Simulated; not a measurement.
System: TaTi.

The calculation's input:

```
crystal:
  lattice:
    - [1.632875675, -2.29749265, 0.0]
    - [1.632875675, 2.29749265, 0.0]
    - [0.0, 0.0, 4.68412869]
  atoms:
    - { symbol: Ta, position: [0.01384, -0.000549, -0.000349] }
    - { symbol: Ti, position: [0.504997, 0.502969, 0.500844] }
hamiltonian:
  xc: pbesol
  pseudopotentials: { kind: paw }
kpoints:
  mp_grid: { grid: [10, 10, 6] }
scf:
  occupations: { method: fermi_dirac, width: 0.05 }
output:
  forces: true
  stress: true
  eigenvalues: true
  write_density: true
  write_potential: true
  elf: true
  volumetric_format: npy
```

Command:

```sh
dft run input.yaml --threads 2 --pin off --max-ram 5632MiB --backend cpu --events-out ev --progress --plain --runs-dir out
```

Below, planes, directions and counts refer to the standardised cell (a = 2.82 Å, b = 4.68 Å, c = 2.82 Å, α = 90.00°, β = 109.20°, γ = 90.00°).

Space group P1; a structure from a database of computed crystals, not necessarily the ambient phase; changed on purpose from its base cell (atoms moved at random by about 0.05 A); computed pressure about −4 GPa in this cell.

Theory: Kohn-Sham DFT of a periodic cell, PBEsol, built-in PAW.

> What will maps of the valence pseudo-density and electron localisation function show?

Ta–Ta (2.82 Å): ρ is about 0.33 e/Å³ halfway; the ELF is about 0.30 at the midpoint.
Ti–Ti (2.82 Å): ρ is about 0.19 e/Å³ halfway; the ELF is about 0.15 at the midpoint; no localised pair shows between them.
Ta–Ti (2.86 Å): ρ at the midpoint is about 0.25 e/Å³; the ELF is about 0.25 at the midpoint: no shared electron pair shows on this line.

> Does the calculation make it a metal, or give it a gap?

It has no gap at the Fermi level at this level of theory.

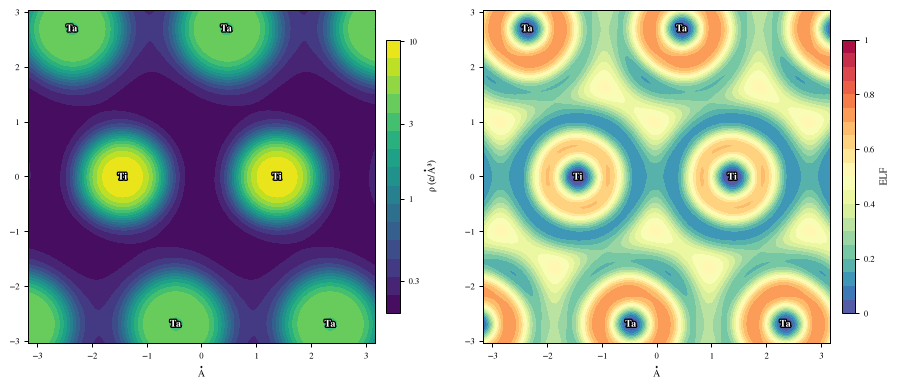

Computed valence pseudo-density and electron localisation function on the (011) plane of the standardised cell, in this order. 

In a PAW calculation such maps are meaningful between the atoms, not at the nuclei.
